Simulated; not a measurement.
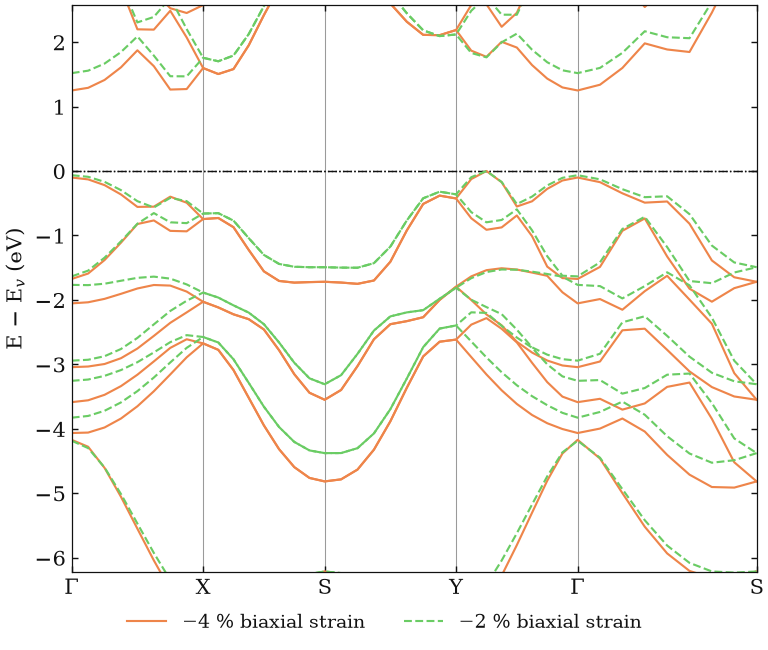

Band structures of SnS (slab), 4 atoms in the cell, in two conditions, on a common k axis. Each is counted from its own valence-band top. Level of theory: DFT PBE+D3(BJ), scalar-relativistic, plane waves, PAW, no spin polarisation.

What does the change do to the gap?

With −4 % biaxial strain the gap along the path is 1.25 eV, indirect; with −2 % biaxial strain the gap along the path is 1.47 eV, indirect. The change is 0.22 eV from the first to the second.

The top valence band spans 1.8 eV in the first set and 1.5 eV in the second.

Of two timed runs behind this (PBE+D3(BJ) relaxation; inputs of 4 atoms), the shorter needed 77 s of wall time and the longer 82 s, on 2 threads of Arm Neoverse V1. The hosts were shared, and the program was a development build.
